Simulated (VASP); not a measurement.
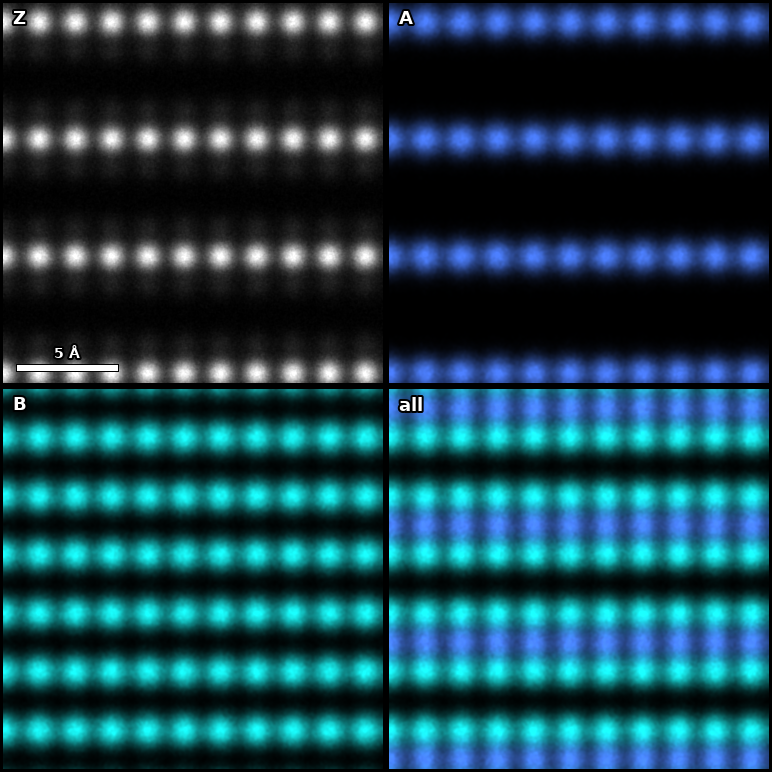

HfS2 (P-3m1, No. 164) along [210]. Panel Z: Simulated incoherent Z contrast: every atom adds Z^1.6 spread by a probe of 0.99 Å full width; channelling and multiple scattering are left out. The probe carries 25 % of its weight in a tail 2.5 times as wide. Shot noise was added. The other panels are simulated element maps (the number of atoms of one element along the beam, blurred by 1.3 Å, with counting noise; each on its own scale, no channelling); the last overlays them. Atomic positions: the end point of a relaxation with VASP Kohn-Sham DFT of a periodic cell, optB86b-vdW, VASP PAW PBE potentials, recommended in VASP.

```cif
data_structure
_symmetry_space_group_name_H-M 'P-3m1'
_symmetry_Int_Tables_number 164
_cell_length_a 3.6144
_cell_length_b 3.6144
_cell_length_c 5.8391
_cell_angle_alpha 90.000
_cell_angle_beta 90.000
_cell_angle_gamma 120.000
_cell_volume 66.06
loop_
_atom_site_label
_atom_site_type_symbol
_atom_site_symmetry_multiplicity
_atom_site_Wyckoff_symbol
_atom_site_fract_x
_atom_site_fract_y
_atom_site_fract_z
_atom_site_occupancy
Hf1 Hf 1 a 0.00000 0.00000 0.00000 1
S1 S 2 d 0.33333 0.66667 0.24882 1
```

Which element does each lettered map show?

A: Hf, B: S. The projected cell (1.81 × 5.84 Å, 90°) holds 3 columns: 2 of S and 1 of Hf. No column is shared by two of the mapped elements.

Timing: the optB86b-vdW cell relaxation behind this (3 atoms in its input) took 10 min on one MPI rank of Intel Xeon 6975P-C (Granite Rapids). The command was `mpirun -np 1 vasp_std > vasp.out`. The host was shared with other jobs.
